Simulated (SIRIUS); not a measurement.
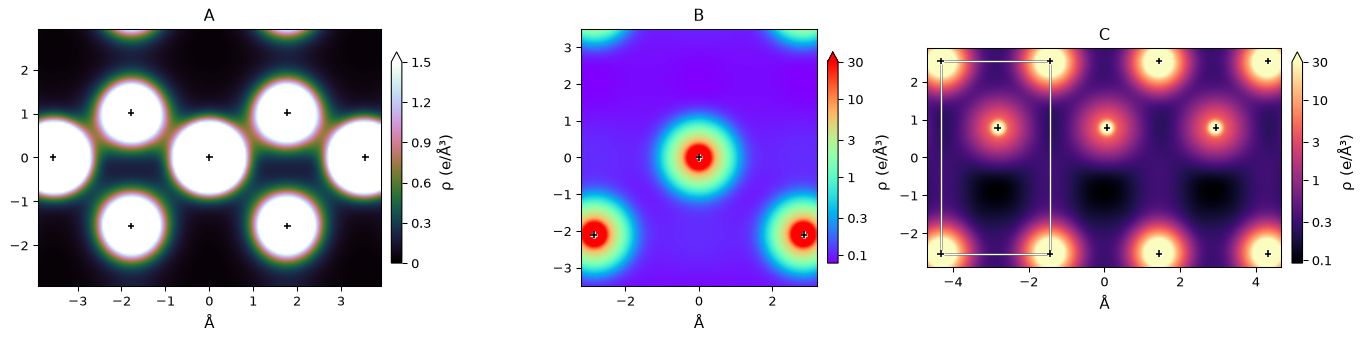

The total electron density of 3 systems, each on a plane through atoms (crosses mark nuclei in the plane).

Level of theory: Kohn-Sham DFT of a periodic cell, PBEsol, all-electron FP-LAPW in SIRIUS.

System 1: Y, the (110) plane of the conventional cell. Space group P6₃/mmc.

```
Y
1.0
     3.64740    0.00000    0.00000
    -1.82370    3.15874    0.00000
     0.00000    0.00000    5.73060
Y
2
Direct
  0.66667 0.33333 0.75000
  0.33333 0.66667 0.25000
```

System 2: TaN, the (011) plane of the conventional cell. Space group P1; not relaxed (largest force 1.3 eV/Å).

```
Ta N
1.0
     0.00000    0.00000    2.88300
     2.93800    0.00000    0.00000
    -1.46900    2.54438    0.00000
Ta N
1 1
Cartesian
  0.0214 0.0212 1.3932
  1.4195 0.8621 0.0169
```

System 3: HfO₂, the (010) plane of the conventional cell. Space group P4₂/nmc; a cell that goes back to a database of computed crystals (as listed there, or changed since), not necessarily the ambient phase.

Which map belongs to which system?

Panel A is system 3, HfO₂: the plane holds Hf and O. Hf–O (2.05 Å): ρ is about 0.77 e/Å³ halfway. Panel B is system 1, Y: the plane holds Y. Y–Y (3.56 Å): ρ at the midpoint is about 0.1 e/Å³. Panel C is system 2, TaN: the plane holds Ta and N. Ta–Ta (2.88 Å): ρ at the midpoint is about 0.3 e/Å³.

Timing: 3 timed runs behind this (PBEsol single point; inputs of 2 to 6 atoms) needed 52 s to 58 min of wall time each, on one thread of Arm Neoverse V1 or Intel Xeon at 2.5 GHz (Skylake/Cascade Lake). The hosts were shared with other jobs.
